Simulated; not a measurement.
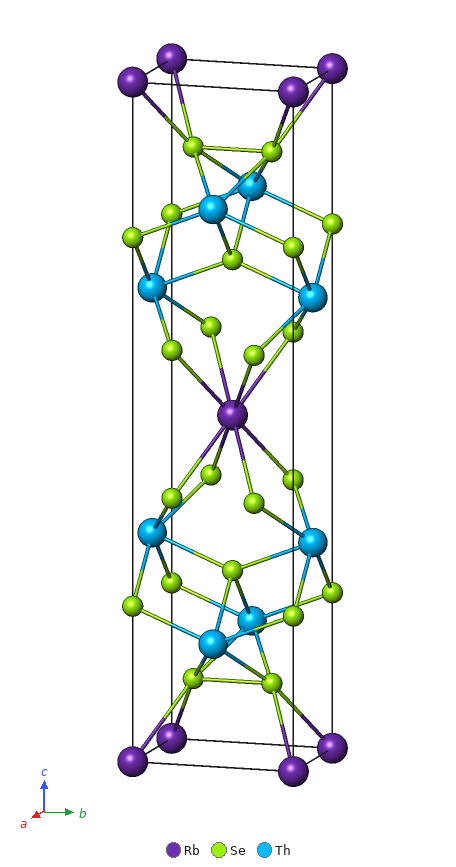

Structure drawing (ball-and-stick), viewed slightly off an axis. The conventional unit cell is drawn as a box.

Cell dimensions are a = 4.254 Å, b = 5.608 Å, c = 23.017 Å, α = 90.00°, β = 90.00°, γ = 90.00°.

Sticks mark Rb–Se up to 4.42 Å, Se–Se up to 2.78 Å, Se–Th up to 3.80 Å (cut-off distances).

The composition is RbTh2Se6.

Give the crystal system and centring.

Answer. Body-centred orthorhombic.

Name the space group.

Answer. Immm (No. 71), with Rb on 2a, Se on 8l, Se on 4i and Th on 4j.

The initial geometry was a structure listed in the Materials Project. The geometry comes from a coarse first relaxation with the program, DFT PBE, scalar-relativistic, plane waves, PAW.

A run of the PBE fixed-volume relaxation behind this took 82 s of wall time on 4 threads of Intel Xeon Platinum 8259CL (Skylake/Cascade Lake). Shared host; development build.
